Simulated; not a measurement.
System: Zn₁₆CuS₁₆ (cell with a defect).

Input

```
crystal:
  lattice:
    - [-5.4423087469, -5.4423087469, 5.4423087469]
    - [5.4423087469, 5.4423087469, 5.4423087469]
    - [-5.4423087469, 5.4423087469, -5.4423087469]
  atoms:
    - { symbol: Zn, position: [0.25, 0.5, 0.25] }
    - { symbol: Zn, position: [0.5, 0.5, 0.0] }
    - { symbol: Zn, position: [0.25, 0.75, 0.0] }
    - { symbol: Zn, position: [0.75, 0.5, 0.75] }
    - { symbol: Zn, position: [0.5, 0.75, 0.75] }
    - { symbol: Zn, position: [0.25, 0.0, 0.75] }
    - { symbol: Zn, position: [0.0, 0.5, 0.5] }
    - { symbol: Zn, position: [0.75, 0.75, 0.5] }
    - { symbol: Zn, position: [0.5, 0.0, 0.5] }
    - { symbol: Zn, position: [0.25, 0.25, 0.5] }
    - { symbol: Zn, position: [0.0, 0.75, 0.25] }
    - { symbol: Zn, position: [0.75, 0.0, 0.25] }
    - { symbol: Zn, position: [0.5, 0.25, 0.25] }
    - { symbol: Zn, position: [0.0, 0.0, 0.0] }
    - { symbol: Zn, position: [0.75, 0.25, 0.0] }
    - { symbol: Zn, position: [0.0, 0.25, 0.75] }
    - { symbol: S, position: [0.0, 0.25, 0.0] }
    - { symbol: S, position: [0.25, 0.25, 0.75] }
    - { symbol: S, position: [0.0, 0.5, 0.75] }
    - { symbol: S, position: [0.5, 0.25, 0.5] }
    - { symbol: S, position: [0.25, 0.5, 0.5] }
    - { symbol: S, position: [0.0, 0.75, 0.5] }
    - { symbol: S, position: [0.75, 0.25, 0.25] }
    - { symbol: S, position: [0.5, 0.5, 0.25] }
    - { symbol: S, position: [0.25, 0.75, 0.25] }
    - { symbol: S, position: [0.0, 0.0, 0.25] }
    - { symbol: S, position: [0.75, 0.5, 0.0] }
    - { symbol: S, position: [0.5, 0.75, 0.0] }
    - { symbol: S, position: [0.25, 0.0, 0.0] }
    - { symbol: S, position: [0.75, 0.75, 0.75] }
    - { symbol: S, position: [0.5, 0.0, 0.75] }
    - { symbol: S, position: [0.75, 0.0, 0.5] }
    - { symbol: Cu, position: [0.0, 0.5, 0.0], spin: 2.0 }
  host:
    lattice:
      - [0.0, 2.7211543734, 2.7211543734]
      - [2.7211543734, 0.0, 2.7211543734]
      - [2.7211543734, 2.7211543734, 0.0]
    atoms:
      - { symbol: Zn, position: [0.0, 0.0, 0.0] }
      - { symbol: S, position: [0.25, 0.25, 0.25] }
basis:
  ecutwfc: 420
  xc_grid: 2
kpoints:
  mp_grid: { grid: [2, 2, 2], shift: [0.5, 0.5, 0.5] }
hamiltonian:
  xc: pbe
scf:
  occupations: { method: gaussian, width: 0.01 }
output:
  forces: true
  stress: false
  eigenvalues: true
  populations: true
  charged_corrections:
    defect_position: [0.0, 0.5, 0.0]
    epsilon: [[9.3732, 0.0, 0.0], [0.0, 9.3732, 0.0], [0.0, 0.0, 9.3732]]
  write_density: true
  write_potential: true
  elf: true
  volumetric_format: npy
magnetization:
  spin_polarized: true
relax:
  adjacent_minimum: "off"
  f_tol: 0.025
  max_steps: 45
```

Run with:

```sh
dft run input.yaml --threads 4 --pin off --max-ram 10240MiB --backend cpu --events-out ev --progress --plain --runs-dir out
```

The fields are those of the run's last geometry, not of the input's.

Spin-polarised.

All numbers below come from an electronic-structure code, DFT PBE, scalar-relativistic, plane waves, PAW.

Predict the valence pseudo-density and electron localisation function between the atoms.

Zn–S (2.33 Å): ρ is about 0.5 e/Å³ halfway; the ELF peaks at about 0.90 in the valence shell of S, 0.9 Å from its nucleus, and is about 0.55 at the midpoint.
Cu–S (2.45 Å): ρ is about 0.37 e/Å³ halfway; the ELF peaks at about 0.75 in the valence shell of S, 0.8 Å from its nucleus, and is about 0.30 at the midpoint.
Zn–S (2.41 Å): the density is about 0.44 e/Å³ at the midpoint; the ELF peaks at about 0.90 in the valence shell of S, 0.9 Å from its nucleus, and is about 0.50 at the midpoint.

Does the calculation give a band gap?

It has no gap at the Fermi level in this calculation.

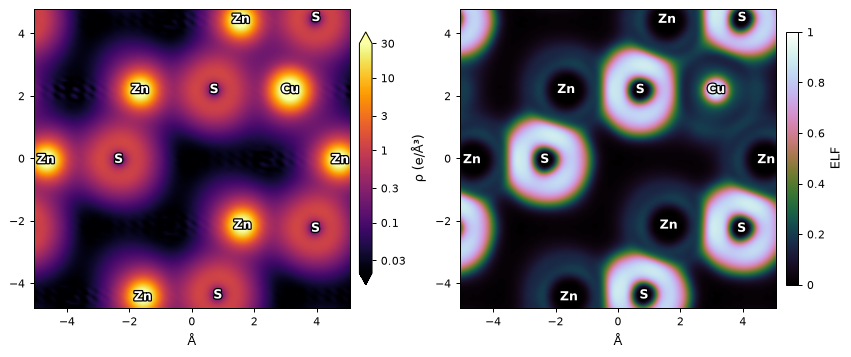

Computed valence pseudo-density and electron localisation function on the (101̄) plane of the calculation cell, in this order. 

Run time: a run of the PBE relaxation behind this (33 atoms in its input) needed 97 s (wall time) on 4 threads of Intel Xeon Platinum 8488C (Sapphire Rapids), with a peak memory of 2.5 GiB. The machine was shared, and the program was a development build.
